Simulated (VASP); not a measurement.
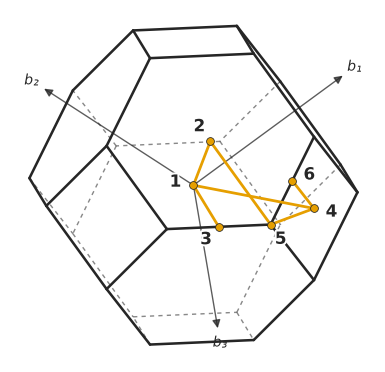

For LaTe, the end point of a relaxation with VASP Kohn-Sham DFT of a periodic cell, PBE with D3(BJ), VASP PAW PBE potentials, recommended in VASP 6.6.1: the first Brillouin zone of a face-centred cubic lattice (cF; extended symbol cF2) is drawn with its special points numbered. Geometry calculated from the standardised cell; symmetry tolerance 0.002 Å.

a = 6.401 Å, b = 6.401 Å, c = 6.401 Å, α = 90.00°, β = 90.00°, γ = 90.00°.

Labels and path follow the convention of Hinuma et al. (2017), as computed by seekpath; the arrows show the directions of the reciprocal primitive vectors b₁, b₂, b₃, in which coordinates are given.

### Which special point is each number?

```json
{"no.": "1", "label": "Γ", "coordinates": "(0, 0, 0)"}
{"no.": "2", "label": "L", "coordinates": "(1/2, 1/2, 1/2)"}
{"no.": "3", "label": "K", "coordinates": "(3/8, 3/8, 3/4)"}
{"no.": "4", "label": "X", "coordinates": "(1/2, 0, 1/2)"}
{"no.": "5", "label": "W", "coordinates": "(1/2, 1/4, 3/4)"}
{"no.": "6", "label": "U", "coordinates": "(5/8, 1/4, 5/8)"}
```

Timing: the PBE+D3(BJ) cell relaxation behind this (2 atoms in its input) took 92 s of wall time on one MPI rank of AMD EPYC 7R43 (Zen 3). The command was `mpirun -np 1 vasp_std > vasp.out`. The host was shared with other jobs.
